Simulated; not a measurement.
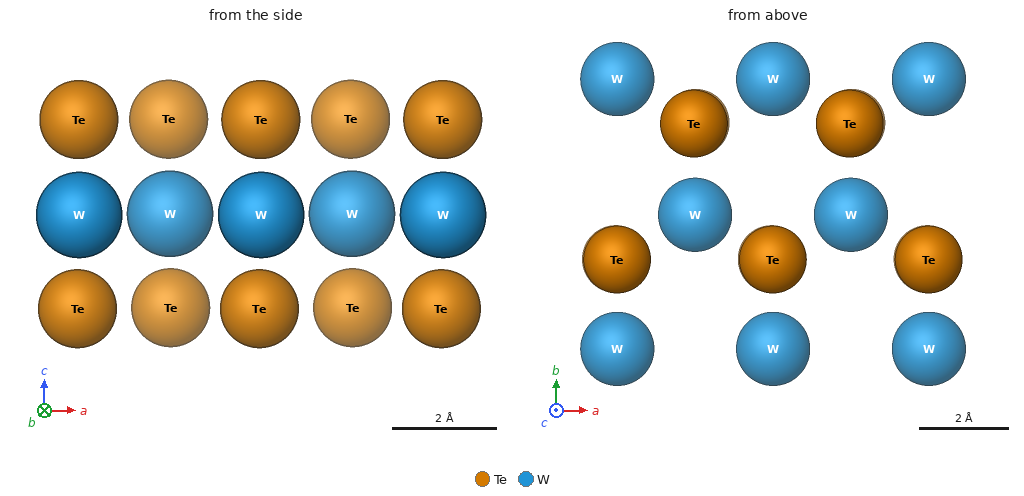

A spheres-only picture of a periodic sheet, seen from the side and from above. The surface normal points up in side views; the vacuum is left out. 2×1 cells are drawn in the plane, with atoms at the edges repeated.

The cell holds 4 Te, 2 W.

**Name the terminations.**

The top face ends in Te, the bottom face in Te. The two faces are alike.

**What is the slab's thickness, atom centre to atom centre?**

About 3.7 Å from the lowest to the highest atom.

**How are the atomic planes stacked?**

Three planes: Te / W / Te.

Origin of the cell: a structure listed in the Materials Project. The cell was then strained or its atoms displaced on purpose. A calculation with the program used it as input.

At this level of theory the run's own cell isn't at rest (force components up to 0.6 eV/Å), so its distances can differ from those at equilibrium, the more so the softer the solid.

Cost: the PBE+D3(BJ) single point behind this (6 atoms in its input) needed 23 s on one thread of AMD EPYC 9R45 (Zen 5), with a peak memory of 0.86 GiB. The host was shared with other jobs. The program was a development build.
